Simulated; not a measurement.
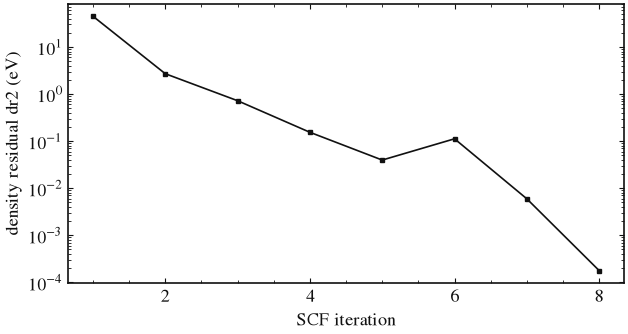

Convergence history. SCF iterations of a calculation: density residual dr2. The run: KCrO$_{2}$ (R-3m, 4 atoms in the cell), by DFT PBE, scalar-relativistic, plane waves, PAW; cutoff 420 eV, 14×14×14 k-mesh, Gaussian smearing of 0.05 eV, non-collinear spins.

It did not finish: the time limit cut it off after 8 iterations. The residual goes from 40 at the first step to 1.8 × 10⁻⁴ at the last. The program keeps the magnetisation out of the quasi-Newton mixer until iteration 4 and then restarts the mixer with it. The residual starts near 40 and ends near 2 × 10⁻⁴ eV.

Timing: the PBE single point behind this was stopped at its time limit after 4.1 min of wall time on 4 threads of Arm Neoverse V1. Shared host; development build.
